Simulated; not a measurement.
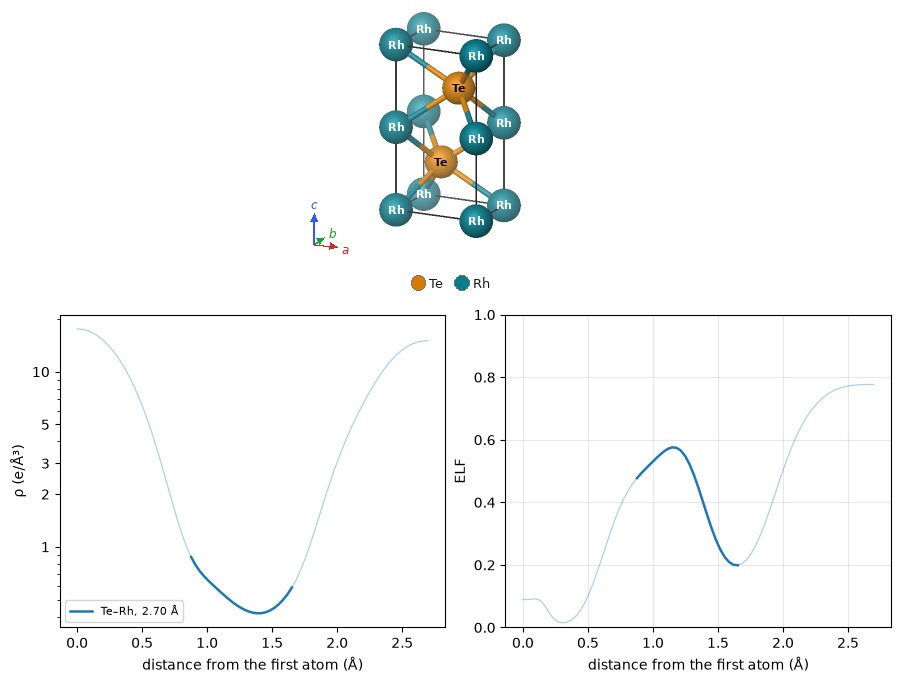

The picture shows: TeRh. Valence charge density (pseudo) and ELF along straight lines between neighbouring atoms. Thin, pale parts lie inside the atomic spheres. The structure is drawn too.

Space group P6₃/mmc; computed pressure about 3 GPa in this cell; computed without spin polarisation.

Computed with an electronic-structure code, DFT r2SCAN, scalar-relativistic, plane waves, PAW.

The density is the valence pseudo-density of a PAW calculation; it isn't the true density close to the nuclei.

```
CELL_PARAMETERS angstrom
3.92563 0.00000 0.00000
-1.96282 3.39970 0.00000
0.00000 0.00000 5.84713
ATOMIC_POSITIONS crystal
Te 0.33333 0.66667 0.25000
Te 0.66667 0.33333 0.75000
Rh 0.00000 0.00000 0.00000
Rh 0.00000 0.00000 0.50000
```

Question: What can be read from the curves?

Answer: Te–Rh (2.70 Å): the density is about 0.42 e/Å³ at the midpoint; the ELF is about 0.45 at the midpoint.

The r2SCAN single point behind this (4 atoms in its input) took 1.8 min (wall time) on one thread of Arm Neoverse V1, with a peak memory of 0.94 GiB. The host was shared, and the program was a development build.
